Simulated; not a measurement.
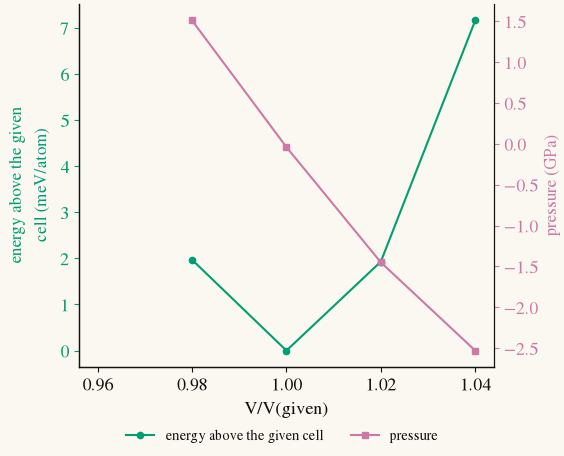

Plotted: energy above the given cell and pressure against V/V(given) for LaSiRu, space group P4/nmm (No. 129).

Cell as given: a = 4.224 Å, b = 4.224 Å, c = 6.992 Å, α = 90.00°, β = 90.00°, γ = 90.00°; 6 atoms.

How it was computed, with an electronic-structure code: plane-wave density functional theory, PAW datasets, Gaussian smearing 0.05 eV: equation of state, the given zero-pressure cell scaled in volume with shape and atoms relaxed (as far as symmetry leaves them free). Level: PBE with D3(BJ)-ATM, no spin polarisation. The state reached is without moments.

exact exchange fraction 0; fraction rule fixed; exchange screening 0 1/Å; wave cutoff 420 eV; k mesh 6×6×4.

V(given) is 20.79 Å³/atom.

The point at V/V(given) 0.96 is left out of the plot. What does the calculation give there?

| V/V(given) | energy above the given cell (meV/atom) | pressure (GPa) |
| --- | --- | --- |
| 0.96 | 8.22 | 3.35 |

Caveats: no spin-orbit coupling, which matters for these elements.

Cost: 5 of the runs behind this (inputs of 6 atoms) took 6.4 to 8.5 s of wall time each (median 8.4 s), on 8 threads of Arm Neoverse V1. The hosts were shared, and the program was a development build.
